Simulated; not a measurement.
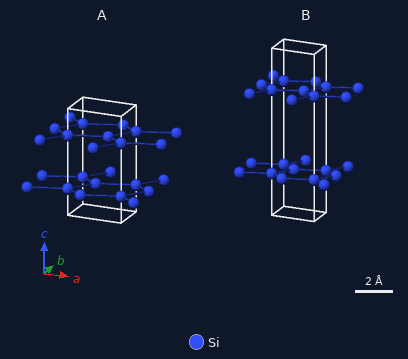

Two geometries of solid Si (a generated structure, set up in P6_3/mmc) (coarse preliminary run), drawn at one scale. One is the start of a relaxation, the other its converged end. A ball-and-stick model of the cell of the calculation, seen slightly off an axis.

Computed with DFT PBEsol, scalar-relativistic, plane waves, PAW. (plane-wave cutoff 420 eV; k-point mesh 6 × 6 × 2; occupations gaussian; smearing width 0.1 eV; no spin polarisation; cell and atoms relaxed; force threshold 0.05 eV/Å; at most 60 steps)

> Which geometry has the lower energy?

Structure A is the relaxed one. Case: C → Si on all its sites, cell and atoms relaxed. No atom moves by more than 0.005 Å relative to the cell. Cell: a = b 3.120 → 3.925 Å (+25.8 %), c 9.253 → 5.910 Å (−36.1 %). Volume +1.1 %. Near-neighbour distances that change, for instance: Si–Si 4.627 → 2.955 Å, Si–Si 1.801 → 2.266 Å. The space group stays P6_3/mmc (No. 194). The energy falls by 3898 meV per atom in 14 accepted moves (16 points after the start). All forces vanish by symmetry, so only the cell relaxes. Pressure: 110.08 GPa at the start and 0.00 GPa at the end. At 2 points the geometry stayed and the basis and grid were re-selected for the new cell (energy shift of 13.7 meV per atom at most each time).

Cost: the PBEsol cell relaxation behind this (4 atoms in its input) took 11 s of wall time on one thread of Intel Xeon 6975P-C (Granite Rapids), with a peak memory of 0.37 GiB. Launch command: `dft run input.yaml --threads 1 --pin off --max-ram 2560MiB --backend cpu --events-out ev --progress --plain --runs-dir out`. The host was shared with other jobs. The program was a development build.
